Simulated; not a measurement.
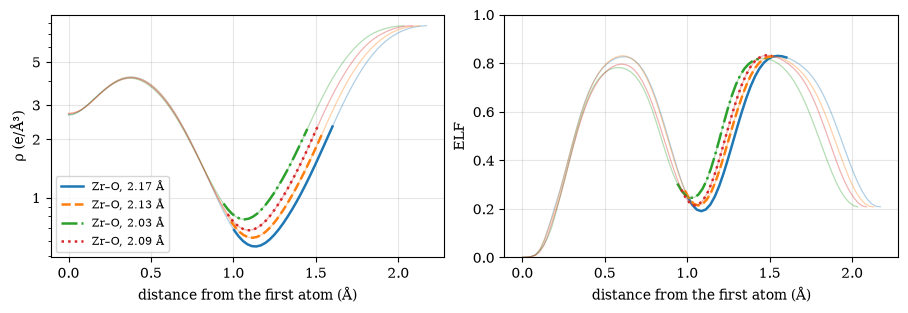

Figure. Zr₁₆O₃₁ (cell with a defect). Valence pseudo-density and electron localisation function along straight lines between neighbouring atoms. Thin, pale parts lie inside the atomic spheres.

Method: DFT PBEsol, scalar-relativistic, plane waves, PAW.

Core electrons are frozen (PAW), and the valence fields are smoothed inside the atomic spheres.

> What can be read from the curves?

Zr–O (2.17 Å): the density is about 0.57 e/Å³ at the midpoint; the ELF peaks at about 0.85 in the valence shell of O, 0.6 Å from its nucleus, and drops to about 0.20 between the two atoms (no shared electron pair shows on this line).
Zr–O (2.13 Å): ρ is about 0.64 e/Å³ halfway; the ELF peaks at about 0.85 in the valence shell of O, 0.6 Å from its nucleus, and drops to about 0.20 between the two atoms; no shared electron pair shows on this line.
Zr–O (2.03 Å): the density is about 0.8 e/Å³ at the midpoint; the ELF peaks at about 0.80 in the valence shell of O, 0.6 Å from its nucleus, and drops to about 0.25 between the two atoms: no localised pair shows between them.
Zr–O (2.09 Å): the density is about 0.7 e/Å³ at the midpoint; the ELF peaks at about 0.85 in the valence shell of O, 0.6 Å from its nucleus, and drops to about 0.20 between the two atoms (no shared electron pair shows on this line).

Timing: the PBEsol relaxation behind this (47 atoms in its input) needed 2.5 min of wall time on 4 threads of Arm Neoverse V2, with a peak memory of 2.6 GiB. Command: `dft run input.yaml --threads 4 --pin off --max-ram 10240MiB --backend cpu --events-out ev --progress --plain --runs-dir out`. The host was shared with other jobs. The program was a development build.
